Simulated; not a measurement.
The coordinates of a crystal:

```xyz
8
Lattice="4.3357 0.0000 0.0000 0.0000 2.5032 0.0000 0.0000 0.0000 4.1689" Properties=species:S:1:pos:R:3 pbc="T T T"
C     0.9107    1.2516    0.3296
C     1.4452    0.0000    2.3460
C     0.7226    1.2516    1.8229
C     1.4452    0.0000    3.9074
C     3.0785    0.0000    0.3296
C     3.6130    1.2516    2.3460
C     2.8904    0.0000    1.8229
C     3.6130    1.2516    3.9074
```

Summarise the structure in words.

Answer. The element is carbon. The lattice is base-centred monoclinic and the space group Cm (No. 8). The cell holds eight atoms. Taking every contact within bonding distance, one finds C 4.

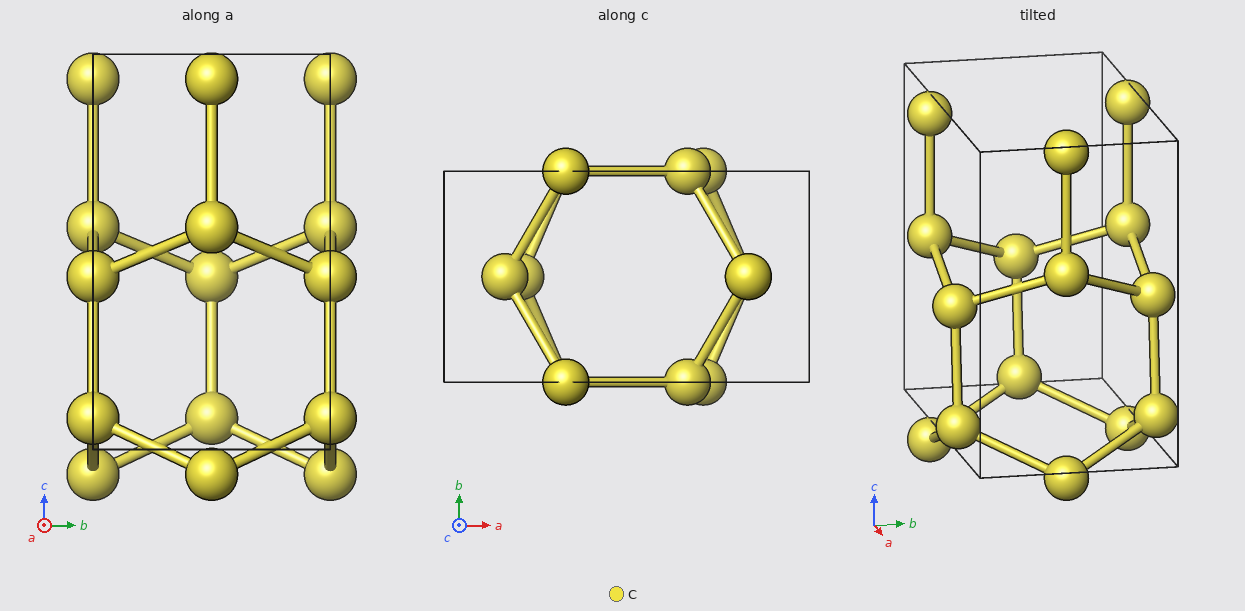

Crystal structure, ball-and-stick style, seen along the a axis, along the c axis and slightly off an axis. Atoms at the boundary of the conventional unit cell (the box) are drawn once for each face, edge or corner they touch. Colours: carbon yellow.

The structure comes from an entry, possibly a prediction, of the Crystallography Open Database. The cell was then strained or its atoms displaced on purpose. It was the input of a calculation with the program.

At this level of theory the run's own cell isn't at rest (compressed, at 5 GPa and force components up to 4.2 eV/Å), so its distances can differ from those at equilibrium, the more so the softer the solid.

Time and hardware: the r2SCAN single point behind this (4 atoms in its input) needed 16 s on one thread of Arm Neoverse V1, with a peak memory of 0.41 GiB. The command was `dft run input.yaml --threads 1 --pin off --max-ram 2560MiB --backend cpu --events-out ev --progress --plain --runs-dir out`. The host was shared with other jobs. The program was a development build.
